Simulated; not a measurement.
## A point defect in MgO2: an electron-density study

Supercell: a = 8.36 Å, b = 8.36 Å, c = 8.36 Å, α = 109.47°, β = 109.47°, γ = 109.47°.

These are results of DFT PBE, scalar-relativistic, plane waves, PAW, not measurements.

Core electrons are frozen (PAW), so the maps are meaningful between the atoms, not at the nuclei.

## 1. The defect

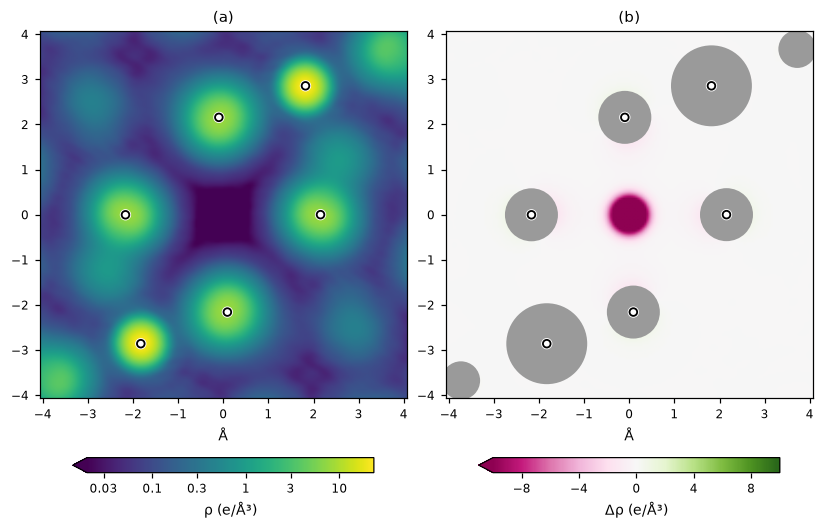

A point defect in MgO2, in a 48-site supercell (relaxed): (a) valence pseudo-density and (b) its difference from the perfect crystal, on a plane through the defect site (centre) and two of its neighbours; periodic copies of the defect may show near the edges. Circles mark nuclei; grey discs cover the cores in (b).

Host space group Pa-3; k mesh 2×2×2, Gaussian smearing of 0.05 eV; spin-polarised. The host cell comes from a database of computed structures, not from a measurement. Periodic copies of the defect are only 8.4 Å apart, so its states may overlap. The defect started at one place with small seeded moments; other sites and spin states weren't tried.

Question: Which defect is it: a magnesium vacancy, interstitial H or an oxygen vacancy?

Answer: A magnesium vacancy: the site holds no atom, and the density that its bonds or shells gave is missing. Counted by group (filled d shells left out), the cell holds 2 valence electrons fewer than the perfect one.

## 2. Spin

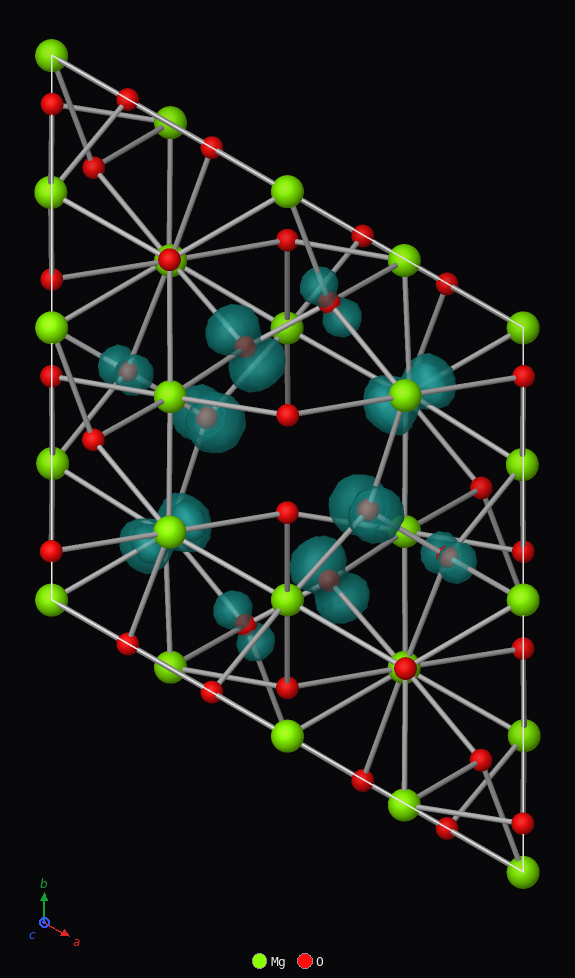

A magnesium vacancy in MgO2 (48-site supercell, relaxed). Spin density (up less down): teal surfaces at +0.1, none at −0.1 e/Å³, in the supercell (defect at the centre) seen along the c axis.

Question: How large is the moment, and where does it sit?

Answer: The supercell carries 2.0 μB. The unpaired spin is localised: about 85 % of it stands above the even share that like atoms far from the site hold, and about 60 % lies on the six atoms within 2.2 Å of the site, out of 47. The largest shares are on six O atoms 2.2 Å from the site (60 % together). Shares are sums over atomic cells sized by the Bader volumes. Semilocal functionals tend to spread such a state over equivalent atoms; it may sit on fewer of them in truth. Semilocal functionals spread out holes in oxides and halides, where they can trap themselves on one or two anions.

## 3. Changing the charge

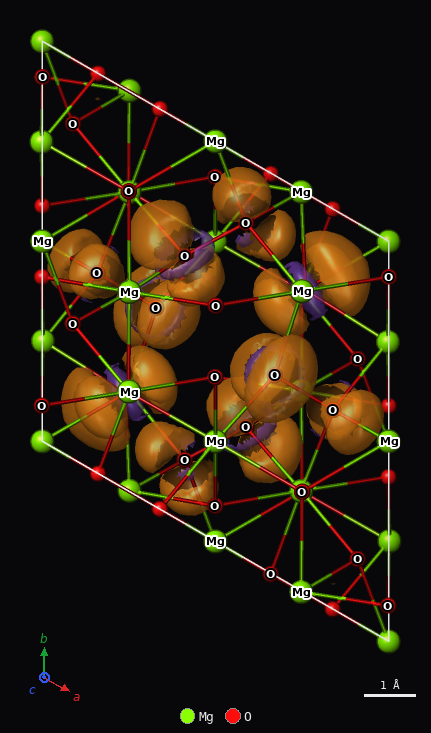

A magnesium vacancy in MgO2 (48-site supercell, charge −2 at the neutral defect's positions). Change of density from the neutral defect, for each electron added, positive where density is gained: orange surfaces at +0.008 and purple ones at −0.008 1/Å³, in the supercell (defect at the centre) seen along the c axis (the regions close to the nuclei are left out). Cores are masked to 0.9 Å (Mg) and 0.6 Å (O).

Host space group Pa-3; k mesh 2×2×2, Gaussian smearing of 0.05 eV; spin-polarised; the charge is compensated by a uniform background, with no correction for the cell's size. The host cell comes from a database of computed structures, not from a measurement. Periodic copies of the defect are only 8.4 Å apart, so its states may overlap. The defect started at one place with small seeded moments; other sites and spin states weren't tried.

Question: Where does the charge come from or go?

Answer: The map is the change of the whole density, so it holds the host's screening as well as the carrier: about 45 % of it stands above the even share that like atoms far from the site hold, and about 35 % lies on the six atoms within 2.2 Å of the site, out of 47. The largest shares are on six O atoms 2.2 Å from the site (35 % together).
- Shares are sums over atomic cells sized by the Bader volumes.
- The moment goes from 2.0 to 0.0 μB.

Cost: 4 timed runs behind this (inputs of 47 to 48 atoms) took 4.9 s to 4.1 min of wall time each, on 4 threads of AMD EPYC 7R43 (Zen 3). Launch command: `dft run input.yaml --threads 4 --pin off --max-ram 10240MiB --backend cpu --events-out ev --progress --plain --runs-dir out`. The machines were shared with other jobs. The program was a development build.
